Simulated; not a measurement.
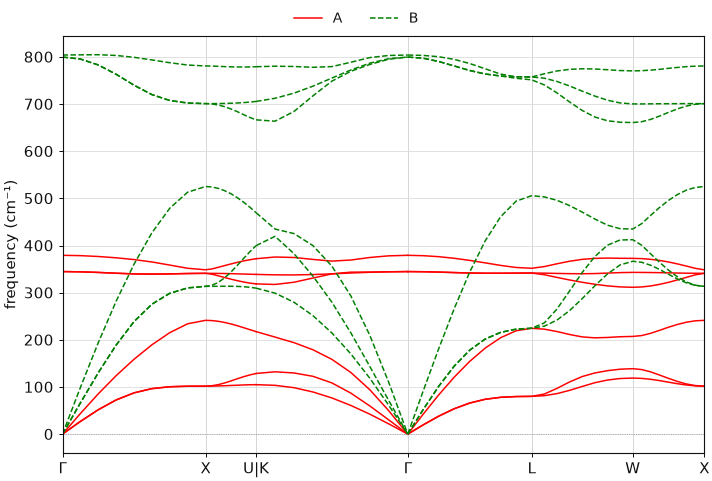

The figure compares two calculations of the phonon dispersion along Γ–X–U|K–Γ–L–W–X. The first is for GaP, space group F-43m (No. 216).

Structure:
```yaml
crystal:
  lattice:
    - [0.00000, 2.75304, 2.75304]
    - [2.75304, 0.00000, 2.75304]
    - [2.75304, 2.75304, 0.00000]
  atoms:
    - { symbol: Ga, position: [0.00000, 0.00000, 0.00000] }
    - { symbol: P, position: [0.25000, 0.25000, 0.25000] }
```

Calculation: harmonic phonon frequencies at points of high symmetry, interpolated from the force constants of a q mesh with the long-range term in polar insulators, imaginary frequencies are negative; plane waves with PAW datasets, Γ-centred k mesh. Level: PBE, no spin polarisation.

wave cutoff 420 eV; k mesh 8×8×8; occupations fixed; pressure 0 GPa; phonon method linear response; q mesh 4×4×4.

In the second, Ga is replaced by B on all its sites, which gives BP in the same structure (cell of 11.76 Å³/atom against 20.87). The second calculation uses k mesh 12×12×12.

Which of A and B is the second calculation, and what did the change do?

Answer. B. The highest frequency on the path rises from 379.2 to 804.6 cm⁻¹ (+112 %) and the lowest frequency at U rises from 104.9 to 309.6 cm⁻¹ (+195 %).

For GaP, limits of the calculation: response not fully shown to be converged on the k mesh; phonon interpolation lacks quadrupole term.

For BP, limits of the calculation: phonon interpolation lacks quadrupole term.

Timing: of two timed runs behind this (PBE phonon), the shorter needed 1.7 min of wall time and the longer 9.4 min, on one thread of AMD EPYC (Zen 3) or AMD EPYC 9R45 (Zen 5). Launch command: `dft run input.yaml --threads 1 --pin off --max-ram 2560MiB --backend cpu --events-out ev --progress --plain --runs-dir out`. The hosts were shared, and the program was a development build.
